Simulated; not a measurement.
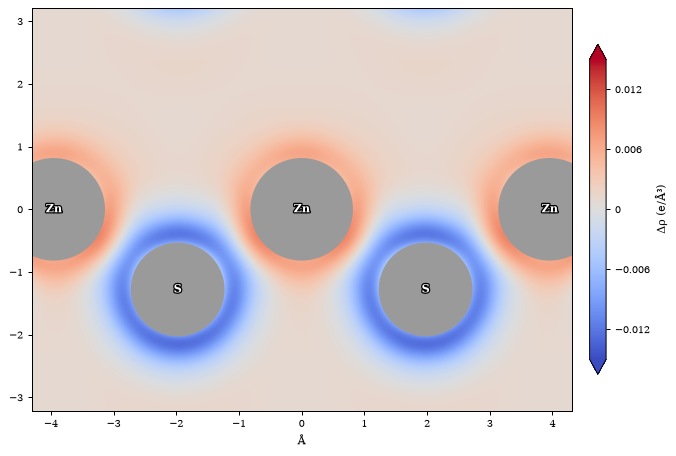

ZnCdS2: difference of two self-consistent densities at the same geometry, ρ(LDA) − ρ(PBE), on the (010) plane of the conventional cell. Grey discs cover the cores, where the PAW densities can't be compared. Cores are masked to 0.8 Å (Zn), 0.9 Å (Cd) and 0.7 Å (S).

Space group P-4m2. The cell comes from a database of computed structures, not from a measurement.

Both runs: unnamed code, scalar-relativistic, plane waves and PAW, same cutoff, k-points and PAW files (made with PBE).

```cif
data_structure
_symmetry_space_group_name_H-M 'P 1'
_symmetry_Int_Tables_number 1
_cell_length_a 3.9544
_cell_length_b 3.9544
_cell_length_c 5.7191
_cell_angle_alpha 90.000
_cell_angle_beta 90.000
_cell_angle_gamma 90.000
_cell_volume 89.43
loop_
_atom_site_label
_atom_site_type_symbol
_atom_site_fract_x
_atom_site_fract_y
_atom_site_fract_z
_atom_site_occupancy
Zn1 Zn 0.00000 0.00000 0.50000 1
Cd1 Cd 0.50000 0.50000 0.00000 1
S1 S 0.50000 0.00000 0.27642 1
S2 S 0.00000 0.50000 0.72358 1
```

What differs between the two levels of theory?

Against PBE, and outside the masked cores, the largest gain, 0.010 e/Å³, lies 1.0 Å from a cadmium nucleus and 1.5 Å from a sulfur one, and the largest loss, 0.013 e/Å³, lies 0.9 Å from a sulfur nucleus. Bader charges are Zn +0.89, Cd +0.84 and S −0.87 e with PBE and Zn +0.82, Cd +0.77 and S −0.79 e with LDA. At this volume the pressure is 2 GPa with PBE and −4 GPa with LDA. The gap on the mesh is 1.43 eV with PBE and 1.17 eV with LDA.

Timing: of two timed runs behind this (inputs of 4 atoms), the shorter needed 38 s of wall time and the longer 42 s, on one thread of Arm Neoverse V2. Launch command: `dft run input.yaml --threads 1 --pin off --max-ram 2560MiB --backend cpu --events-out ev --progress --plain --runs-dir out`. The hosts were shared, so the times are rough. The program was a development build.
